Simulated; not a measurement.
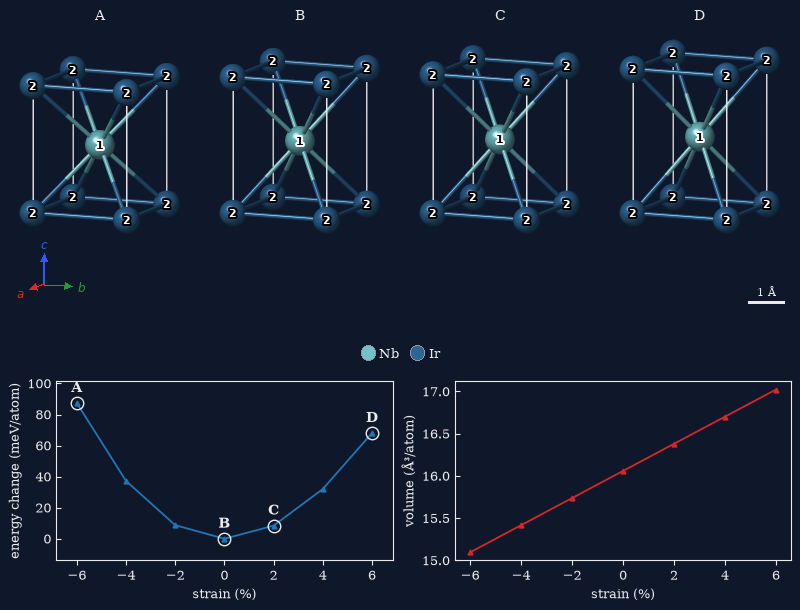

Members of a series of calculations on crystalline NbIr (set up in P4/mmm), marked on the first curve. A ball-and-stick model of the cell of the calculation, seen slightly off an axis.

These are results of DFT PBE, scalar-relativistic, plane waves, PAW, not measurements. Settings: plane-wave cutoff 420 eV; k-point mesh 14 × 14 × 12; occupations gaussian; smearing width 0.1 eV; no spin polarisation.

**Which kind of strain is it, and how does the structure respond?**

Strain along c alone, the other axes held, atoms relaxed. A (strain −6.0 %): energy change 87.4 meV/atom, volume 15.10 Å³ per atom. B (strain 0.0 %): energy change 0.0 meV/atom, volume 16.06 Å³ per atom. C (strain 2.0 %): energy change 8.4 meV/atom, volume 16.38 Å³ per atom. D (strain 6.0 %): energy change 68.0 meV/atom, volume 17.02 Å³ per atom. The rest compares A with D. The volume changes by +12.8 %, with a = b unchanged at 2.874 Å, c 3.656 → 4.123 Å (+12.8 %). Among the bonded contacts that change: Ir–Nb 2.733 → 2.895 Å.

Cost: 7 of the runs behind this (PBE single point; inputs of 2 atoms) took 4 to 9.4 s of wall time each (median 4.4 s), on one thread (processor not recorded). The program was a development build.
